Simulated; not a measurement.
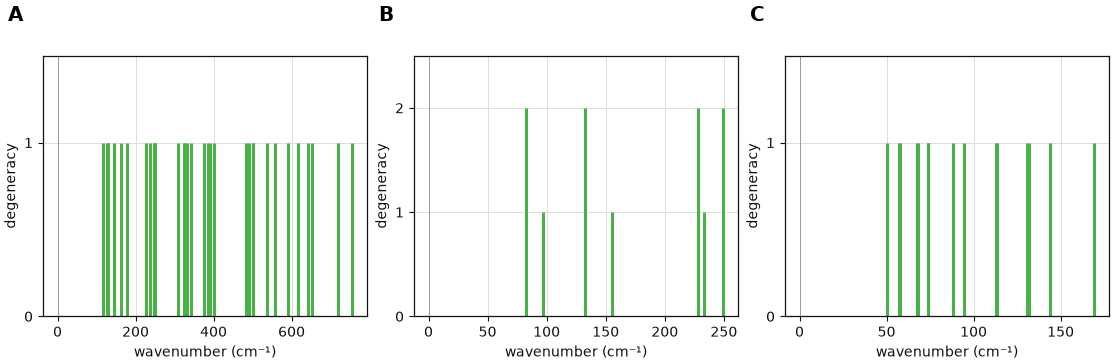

Each panel shows the zone-centre optical phonon frequencies (the three acoustic modes are left out) for one of these solids: BaAs₂Rh₂, I4/mmm (No. 139), 20.7 Å³/atom; Bi₂Pd, C2/m (No. 12), 24.8 Å³/atom; HfO₂, P2_1/c (No. 14), 11.4 Å³/atom.

Computed with an electronic-structure code: harmonic phonon frequencies at the zone centre with atoms at rest in the given cell, without the long-range term of polar modes, the three translations left out, imaginary frequencies are negative; plane waves with PAW datasets, Γ-centred k mesh. Level: PBEsol, no spin polarisation.

Question: Which panel belongs to which solid?

Answer: A is HfO₂ (modes from 116.0 to 755.8 cm⁻¹); B is BaAs₂Rh₂ (modes from 82.1 to 249.6 cm⁻¹); C is Bi₂Pd (modes from 50.0 to 169.4 cm⁻¹).

For BaAs₂Rh₂, limits of the calculation: metal sensitive to the k mesh.

For Bi₂Pd, limits of the calculation: metal sensitive to the k mesh.

Cost: 3 timed runs behind this (PBEsol phonon) took 15 to 20 min of wall time each, on 2 to 4 threads of Arm Neoverse V1. The hosts were shared, and the program was a development build.
